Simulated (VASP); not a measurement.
**Run report: B, geometry relaxation (part 1 of 3)**

System: B (12 atoms in the cell).
Method: Kohn-Sham DFT of a periodic cell, PBE, VASP PAW PBE potentials, recommended, no spin polarisation (VASP 6.6.1).

The structure derives from an entry of the Crystallography Open Database.

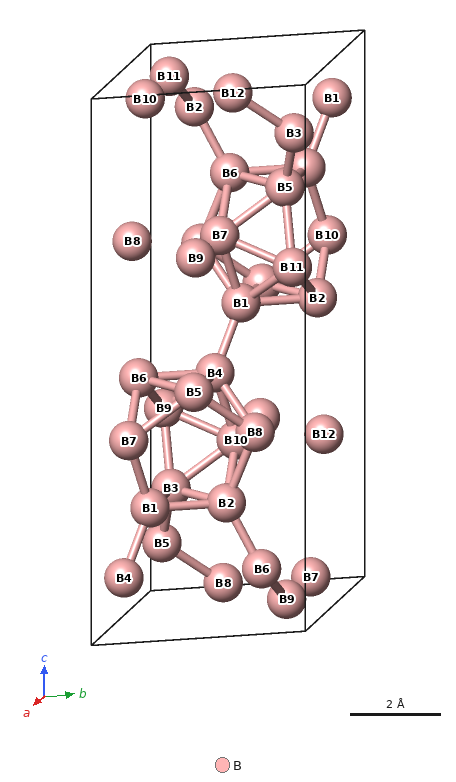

**Figure 1.** The input geometry (ball-and-stick view of the cell 3 times as large as that of the calculation, set on its symmetry axes, seen slightly off an axis; atoms are numbered from 1 in the order of the input). An atom can appear more than once, as a periodic image.

### INCAR
```
PREC = Accurate ; ENCUT = 600
EDIFF = 1E-6 ; ISMEAR = 0
SIGMA = 0.03 ; LREAL = False
LASPH = True ; NELM = 80
ALGO = Normal ; ISIF = 3
LWAVE = False ; LCHARG = False
GGA = PE ; IBRION = 2
NSW = 90 ; EDIFFG = -0.01
KPAR = 4
```

### KPOINTS
```
regular mesh
0
Gamma
  9 9 8
```

### POSCAR
```
B
1.0
    2.4589500000      1.4196754444      4.1935000000
   -2.4589500000      1.4196754444      4.1935000000
    0.0000000000     -2.8393508888      4.1935000000
B
12
Direct
    0.0101900000      0.6536100000      0.0101900000
    0.0101900000      0.0101900000      0.6536100000
    0.6536100000      0.0101900000      0.0101900000
    0.9898100000      0.3463900000      0.9898100000
    0.3463900000      0.9898100000      0.9898100000
    0.9898100000      0.9898100000      0.3463900000
    0.2211800000      0.6306000000      0.2211800000
    0.2211800000      0.2211800000      0.6306000000
    0.6306000000      0.2211800000      0.2211800000
    0.7788200000      0.3694000000      0.7788200000
    0.3694000000      0.7788200000      0.7788200000
    0.7788200000      0.7788200000      0.3694000000
```

Hardware: 4 threads of Intel Xeon (Sapphire Rapids), 192 GiB of memory available, shared host.

Run as:
```bash
cat potpaw_PBE.64/B/POTCAR > POTCAR
mpirun -np 4 vasp_std > vasp.out
```

### OSZICAR
```
N       E                     dE             d eps       ncg     rms          rms(c)
DAV:   1     0.102280640409E+03    0.10228E+03   -0.18553E+04  9250   0.148E+03
DAV:   2    -0.783336763313E+02   -0.18061E+03   -0.17389E+03 12280   0.259E+02
DAV:   3    -0.848940142203E+02   -0.65603E+01   -0.65124E+01 12422   0.457E+01
DAV:   4    -0.849572185296E+02   -0.63204E-01   -0.63117E-01 11666   0.494E+00
DAV:   5    -0.849581138835E+02   -0.89535E-03   -0.89482E-03 12258   0.544E-01    0.111E+01
DAV:   6    -0.812708392456E+02    0.36873E+01   -0.54785E+00 11140   0.126E+01    0.613E+00
DAV:   7    -0.804920918856E+02    0.77875E+00   -0.24500E+00 11798   0.828E+00    0.206E+00
DAV:   8    -0.804602243475E+02    0.31868E-01   -0.30706E-01 10999   0.324E+00    0.468E-01
DAV:   9    -0.804606127815E+02   -0.38843E-03   -0.30446E-02 11162   0.107E+00    0.158E-01
DAV:  10    -0.804609629520E+02   -0.35017E-03   -0.41248E-03 10907   0.388E-01    0.352E-02
DAV:  11    -0.804610347283E+02   -0.71776E-04   -0.26227E-04 12195   0.101E-01    0.206E-02
DAV:  12    -0.804610107256E+02    0.24003E-04   -0.16081E-04 11218   0.702E-02    0.667E-03
DAV:  13    -0.804610173722E+02   -0.66466E-05   -0.17099E-05 11174   0.248E-02    0.292E-03
DAV:  14    -0.804610177355E+02   -0.36332E-06   -0.21093E-06  9578   0.833E-03
   1 F= -.80461018E+02 E0= -.80461018E+02  d E =-.804610E+02
       N       E                     dE             d eps       ncg     rms          rms(c)
DAV:   1    -0.804611325101E+02   -0.11514E-03   -0.85384E-01  9398   0.624E+00    0.412E-01
DAV:   2    -0.804599736334E+02    0.11589E-02   -0.20411E-02 12355   0.932E-01    0.249E-01
DAV:   3    -0.804588441286E+02    0.11295E-02   -0.33799E-03 10234   0.315E-01    0.341E-02
DAV:   4    -0.804588086472E+02    0.35481E-04   -0.46336E-04 10606   0.129E-01    0.273E-02
DAV:   5    -0.804588072286E+02    0.14186E-05   -0.31376E-05 12336   0.328E-02    0.527E-03
DAV:   6    -0.804588074582E+02   -0.22962E-06   -0.28717E-06  9278   0.105E-02
   2 F= -.80458807E+02 E0= -.80458807E+02  d E =0.221028E-02
       N       E                     dE             d eps       ncg     rms          rms(c)
DAV:   1    -0.804698338524E+02   -0.11027E-01   -0.23699E-01  9421   0.328E+00    0.216E-01
DAV:   2    -0.804694979009E+02    0.33595E-03   -0.55416E-03 12372   0.484E-01    0.132E-01
DAV:   3    -0.804691546226E+02    0.34328E-03   -0.93733E-04 10211   0.166E-01    0.174E-02
DAV:   4    -0.804691438668E+02    0.10756E-04   -0.13108E-04 10605   0.682E-02    0.145E-02
DAV:   5    -0.804691387368E+02    0.51299E-05   -0.89477E-06 12208   0.174E-02    0.275E-03
DAV:   6    -0.804691385715E+02    0.16537E-06   -0.77200E-07  6200   0.558E-03
   3 F= -.80469139E+02 E0= -.80469139E+02  d E =-.812084E-02
       N       E                     dE             d eps       ncg     rms          rms(c)
DAV:   1    -0.804699467337E+02   -0.80800E-03   -0.68208E-02  9374   0.161E+00    0.897E-02
DAV:   2    -0.804697257278E+02    0.22101E-03   -0.17820E-03 12195   0.275E-01    0.494E-02
DAV:   3    -0.804696450187E+02    0.80709E-04   -0.34836E-04  9879   0.102E-01    0.119E-02
DAV:   4    -0.804696456636E+02   -0.64498E-06   -0.38703E-05 11433   0.379E-02    0.609E-03
DAV:   5    -0.804696462610E+02   -0.59742E-06   -0.24894E-06  9073   0.933E-03
   4 F= -.80469646E+02 E0= -.80469646E+02  d E =-.507690E-03
       N       E                     dE             d eps       ncg     rms          rms(c)
DAV:   1    -0.804698165388E+02   -0.17088E-03   -0.66632E-03  9369   0.505E-01    0.279E-02
DAV:   2    -0.804697933396E+02    0.23199E-04   -0.17421E-04 12182   0.860E-02    0.154E-02
DAV:   3    -0.804697835135E+02    0.98261E-05   -0.33752E-05  9843   0.318E-02    0.372E-03
DAV:   4    -0.804697830982E+02    0.41532E-06   -0.36807E-06  8747   0.118E-02
   5 F= -.80469783E+02 E0= -.80469783E+02  d E =-.644527E-03
       N       E                     dE             d eps       ncg     rms          rms(c)
DAV:   1    -0.804699203600E+02   -0.13685E-03   -0.12566E-02  9284   0.677E-01    0.281E-02
DAV:   2    -0.804699151518E+02    0.52081E-05   -0.28821E-04 12228   0.108E-01    0.164E-02
DAV:   3    -0.804699070816E+02    0.80702E-05   -0.32266E-05 11213   0.345E-02    0.375E-03
DAV:   4    -0.804699069866E+02    0.94979E-07   -0.52065E-06 10819   0.138E-02
   6 F= -.80469907E+02 E0= -.80469907E+02  d E =-.123888E-03
```

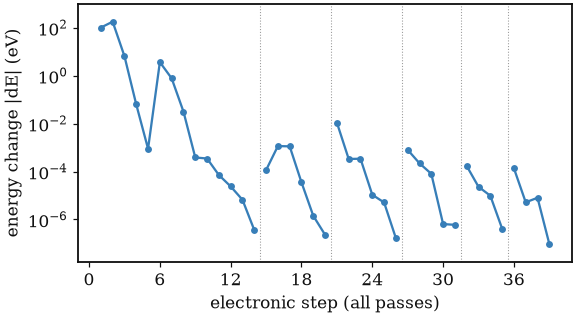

**Figure 2.** Convergence of the self-consistent field: energy change |dE| against the electronic step. Each stretch between dotted lines is the SCF of one geometry step of a relaxation. The 6 ionic steps take 4 to 14 electronic steps each. The density is held fixed in the first few steps, and dE rises again when its update begins.

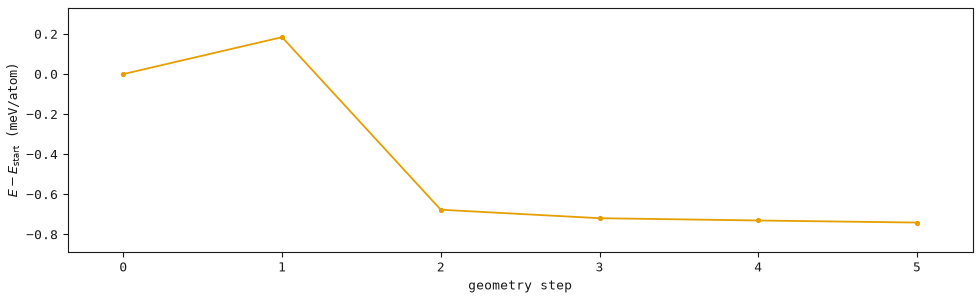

**Figure 3.** Progress of the relaxation, step by step (steps are counted from 0). After 5 geometry steps the energy has fallen by 0.7 meV per atom. Largest force component: 0.12 eV/Å at the start, 0.0061 eV/Å at the end. The atoms keep their places relative to the cell (all moves are under 0.005 Å). The volume changes by −1.1 %, with a = b 4.918 → 4.899 Å (−0.4 %), c 12.581 → 12.545 Å (−0.3 %). Distances before and after: B1–B2 1.754 → 1.745 Å, B1–B7 1.800 → 1.792 Å, B7–B11 1.785 → 1.778 Å, B1–B11 1.807 → 1.800 Å. The space group stays R-3m (No. 166). (Atoms are counted from 1 in the order of the input.)

### Parts of OUTCAR
```
PREC = Accurate
   ENCUT = 600
   EDIFF = 1E-6
   ISMEAR = 0
   LREAL = False
   LASPH = True
   NELM = 80
   ISIF = 3
   GGA = PE
   IBRION = 2
   NSW = 90
   EDIFFG = -0.01

 ion  position               nearest neighbor table
   1  0.010  0.654  0.010-   4 1.67   2 1.75   3 1.75   7 1.80  11 1.81  12 1.81
   2  0.010  0.010  0.654-   6 1.67   3 1.75   1 1.75   8 1.80  10 1.81  11 1.81
   3  0.654  0.010  0.010-   5 1.67   2 1.75   1 1.75   9 1.80  10 1.81  12 1.81
   4  0.990  0.346  0.990-   1 1.67   6 1.75   5 1.75  10 1.80   9 1.81   8 1.81
   5  0.346  0.990  0.990-   3 1.67   6 1.75   4 1.75  11 1.80   7 1.81   8 1.81
   6  0.990  0.990  0.346-   2 1.67   4 1.75   5 1.75  12 1.80   9 1.81   7 1.81
   7  0.221  0.631  0.221-  11 1.79  12 1.79   1 1.80   5 1.81   6 1.81   8 2.01   9 2.01
   8  0.221  0.221  0.631-  10 1.79  11 1.79   2 1.80   4 1.81   5 1.81   7 2.01   9 2.01
   9  0.631  0.221  0.221-  10 1.79  12 1.79   3 1.80   4 1.81   6 1.81   8 2.01   7 2.01
  10  0.779  0.369  0.779-   9 1.79   8 1.79   4 1.80   3 1.81   2 1.81  12 2.01  11 2.01
  11  0.369  0.779  0.779-   7 1.79   8 1.79   5 1.80   1 1.81   2 1.81  12 2.01  10 2.01
  12  0.779  0.779  0.369-   7 1.79   9 1.79   6 1.80   3 1.81   1 1.81  10 2.01  11 2.01

  LATTYP: Found a trigonal (rhomboedric) cell.
 ALAT       =     5.0643218421
 COS(alpha) =     0.5284944640

  Lattice vectors:

 A1 = (   2.4589500000,   1.4196754444,   4.1935000000)
 A2 = (  -2.4589500000,   1.4196754444,   4.1935000000)
 A3 = (   0.0000000000,  -2.8393508888,   4.1935000000)

Analysis of symmetry for initial positions (statically):
=====================================================================
 Subroutine PRICEL returns:
 Original cell was already a primitive cell.

 Routine SETGRP: Setting up the symmetry group for a
 trigonal (rhombohedral) supercell.

 Subroutine GETGRP returns: Found 12 space group operations
 (whereof 12 operations were pure point group operations)
 out of a pool of 12 trial point group operations.

The static configuration has the point symmetry D_3d.

Analysis of symmetry for dynamics (positions and initial velocities):
=====================================================================
 Subroutine PRICEL returns:
 Original cell was already a primitive cell.

 Routine SETGRP: Setting up the symmetry group for a
 trigonal (rhombohedral) supercell.

 Subroutine GETGRP returns: Found 12 space group operations
 (whereof 12 operations were pure point group operations)
 out of a pool of 12 trial point group operations.

The dynamic configuration has the point symmetry D_3d.

 Subroutine INISYM returns: Found 12 space group operations
 (whereof 12 operations are pure point group operations),
 and found     1 'primitive' translations

----------------------------------------------------------------------------------------

                                     Primitive cell

  volume of cell :      87.8348

  direct lattice vectors                    reciprocal lattice vectors
     2.458950000  1.419675444  4.193500000     0.203338823  0.117397724  0.079488097
    -2.458950000  1.419675444  4.193500000    -0.203338823  0.117397724  0.079488097
     0.000000000 -2.839350889  4.193500000     0.000000000 -0.234795449  0.079488097

  length of vectors
     5.064321842  5.064321842  5.064321842     0.247885579  0.247885579  0.247885579

  position of ions in fractional coordinates (direct lattice)
     0.010190000  0.653610000  0.010190000
     0.010190000  0.010190000  0.653610000
     0.653610000  0.010190000  0.010190000
     0.989810000  0.346390000  0.989810000
     0.346390000  0.989810000  0.989810000
     0.989810000  0.989810000  0.346390000
     0.221180000  0.630600000  0.221180000
     0.221180000  0.221180000  0.630600000
     0.630600000  0.221180000  0.221180000
     0.778820000  0.369400000  0.778820000
     0.369400000  0.778820000  0.778820000
     0.778820000  0.778820000  0.369400000

  ion indices of the primitive-cell ions
   primitive index   ion index
                 1           1
                 2           2
                 3           3
                 4           4
                 5           5
                 6           6
                 7           7
                 8           8
                 9           9
                10          10
                11          11
                12          12

----------------------------------------------------------------------------------------

 KPOINTS: regular mesh

Automatic generation of k-mesh.
 Grid dimensions read from file:
 generate k-points for:    9    9    8

 Generating k-lattice:

  Cartesian coordinates                     Fractional coordinates (reciprocal lattice)
     0.022593203  0.013044192  0.008832011     0.111111111  0.000000000 -0.000000000
    -0.022593203  0.013044192  0.008832011     0.000000000  0.111111111 -0.000000000
     0.000000000 -0.029349431  0.009936012    -0.000000000 -0.000000000  0.125000000

  Length of vectors
     0.027542842  0.027542842  0.030985697

  Shift w.r.t. Gamma in fractional coordinates (k-lattice)
     0.000000000  0.000000000  0.000000000

 -----------------------------------------------------------------------------
|                                                                             |
|           W    W    AA    RRRRR   N    N  II  N    N   GGGG   !!!           |
|           W    W   A  A   R    R  NN   N  II  NN   N  G    G  !!!           |
|           W    W  A    A  R    R  N N  N  II  N N  N  G       !!!           |
|           W WW W  AAAAAA  RRRRR   N  N N  II  N  N N  G  GGG   !            |
|           WW  WW  A    A  R   R   N   NN  II  N   NN  G    G                |
|           W    W  A    A  R    R  N    N  II  N    N   GGGG   !!!           |
|                                                                             |
|     Your reciprocal lattice and k-lattice belong to different lattice       |
|     classes:                                                                |
|                                                                             |
|        The reciprocal lattice is rhombohedral (trigonal),                   |
|        whereas your k-lattice is base-centered monoclinic.                  |
|                                                                             |
|     Results are often still useful ...                                      |
|                                                                             |
 -----------------------------------------------------------------------------

 WARNING: IBZKPT: internal override: KBLOWUP is changed to .FALSE.
      ... skipping the blow-up phase ...

 Subroutine IBZKPT returns following result:
 ===========================================

 Found    185 irreducible k-points:

 Following reciprocal coordinates:
            Coordinates               Weight
  0.000000  0.000000  0.000000      1.000000
  0.111111  0.000000  0.000000      4.000000
  0.222222  0.000000  0.000000      4.000000
  0.333333  0.000000 -0.000000      4.000000
  0.444444  0.000000  0.000000      4.000000
  0.111111  0.111111  0.000000      2.000000
  0.222222  0.111111  0.000000      4.000000
  0.333333  0.111111  0.000000      4.000000
  0.444444  0.111111  0.000000      4.000000
 -0.444444  0.111111  0.000000      4.000000
 -0.333333  0.111111  0.000000      4.000000
 -0.222222  0.111111  0.000000      4.000000
 -0.111111  0.111111  0.000000      2.000000
  0.222222  0.222222  0.000000      2.000000
  0.333333  0.222222  0.000000      4.000000
  0.444444  0.222222 -0.000000      4.000000
 -0.444444  0.222222  0.000000      4.000000
 -0.333333  0.222222  0.000000      4.000000
 -0.222222  0.222222  0.000000      2.000000
  0.333333  0.333333  0.000000      2.000000
  0.444444  0.333333  0.000000      4.000000
 -0.444444  0.333333 -0.000000      4.000000
 -0.333333  0.333333  0.000000      2.000000
  0.444444  0.444444  0.000000      2.000000
 [... further k-points ...]
```

The PBE cell relaxation behind this (12 atoms in its input) needed 5.8 min (wall time) on 4 MPI ranks of Intel Xeon Platinum 8488C (Sapphire Rapids). The machine was shared with other jobs.
